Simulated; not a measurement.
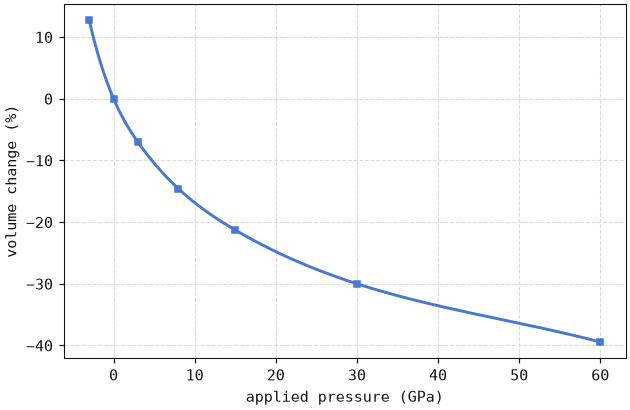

The figure shows the volume change against applied pressure.

Computed with an electronic-structure code: volume, enthalpy and cell of a crystal along a series of hydrostatic pressures at zero temperature, keeping its symmetry; changes are against the given cell; the k mesh follows the cell and the gap; plane waves with PAW datasets, Γ-centred k mesh; energies extrapolated to zero smearing. Level: PBEsol, no spin polarisation.

For which of these solids was it computed?
A. HfCo, Pm-3m (No. 221), 15.0 Å³/atom
B. CsHgCl₃, Pm-3m (No. 221), 29.3 Å³/atom
C. MoPt₂, Immm (No. 71), 14.9 Å³/atom

Answer. B, CsHgCl₃: volume change from −39.44 % to 12.68 %. The others give: MoPt₂, volume change from −17.04 % to 0.35 %; HfCo, volume change from −24.89 % to 0.57 %.

For CsHgCl₃, limits of the calculation: far from the equilibrium volume.

For HfCo, limits of the calculation: far from the equilibrium volume; no spin polarisation, a magnetic state may lie lower.

For MoPt₂, limits of the calculation: far from the equilibrium volume.

Time and hardware: 23 timed runs behind this (inputs of 2 to 5 atoms) took 6.6 s to 3.5 min of wall time each (median 26 s), on 1 to 2 threads of Intel Xeon 6975P-C (Granite Rapids) or Intel Xeon Platinum 8488C (Sapphire Rapids). The hosts were shared with other jobs. The program was a development build.
